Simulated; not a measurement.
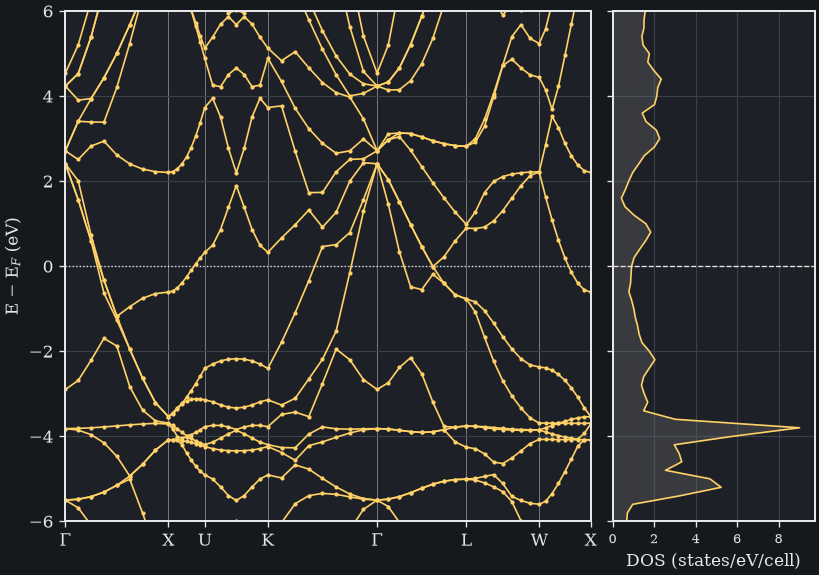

Band structure and density of states. Energies are counted from the Fermi level. The path runs straight from each named point to the next.

Which of these calculations gave it?
A. TiCl$_{2}$, space group P-3m1, 3 atoms in the cell; PBE
B. BN, space group P6_3mc, 4 atoms in the cell; PBE
C. Sn$_{2}$Pt, space group Fm-3m, 3 atoms in the cell; r2SCAN

C. A metal: 3 bands cross the Fermi level along this path. Bands cross the Fermi level on Γ–X, X–U, K–Γ, Γ–L and W–X, and not on U–K and L–W. At X the nearest levels lie 0.61 eV below and 2.20 eV above the Fermi level. A face-centred cubic lattice: the path Γ–X–U–K–Γ–L–W–X runs through the special points of its Brillouin zone.

Computed with an electronic-structure code: DFT, r2SCAN, all-electron LAPW, scalar-relativistic, no spin polarisation, 10×10×10 k mesh.

Spin-orbit coupling is left out, which matters for Pt.

Cost: 3 timed runs behind this (inputs of 3 to 4 atoms) took 31 to 70 s of wall time each, on one thread (processor not recorded). The program was a development build.
